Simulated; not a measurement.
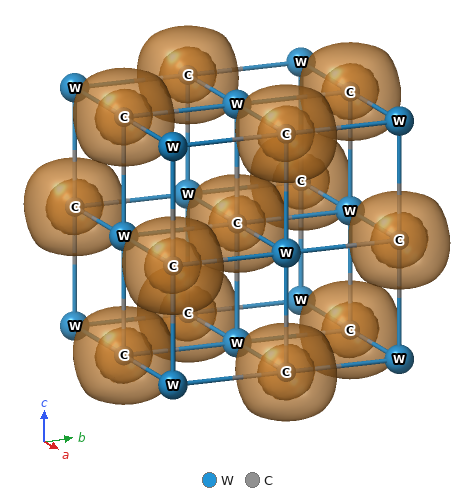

WC. Isosurface of the electron localisation function at 0.65 (orange), seen slightly off an axis. Only the valence region is drawn (cores and ρ < 0.01 e/Å³ removed). Sticks mark near contacts.

Space group Fm-3m; a cell that goes back to a database of computed crystals (as listed there, or changed since), not necessarily the ambient phase.

Computed with an electronic-structure code, DFT PBEsol, scalar-relativistic, plane waves, PAW.

Core electrons are frozen (PAW), and the valence fields are smoothed inside the atomic spheres.

> Identify the bonds, lone pairs and shells in this picture.

The ELF exceeds this value in four regions wrapped around C (the valence shell of each), counted in one cell of 8 atoms. Regions shared between cells count once. Profiles from the grid: W–C (2.17 Å): the ELF peaks at about 0.75 in the valence shell of C, 0.7 Å from its nucleus, and is about 0.25 at the midpoint.

> Does the calculation make it a metal, or give it a gap?

It is metallic or semimetallic at this level of theory: no gap opens.

Timing: a run of the PBEsol single point behind this (2 atoms in its input) took 3.1 s of wall time on one thread of Arm Neoverse V2, with a peak memory of 0.31 GiB. Command: `dft run input.yaml --threads 1 --pin off --max-ram 2560MiB --backend cpu --events-out ev --progress --plain --runs-dir out`. The host was shared, and the program was a development build.
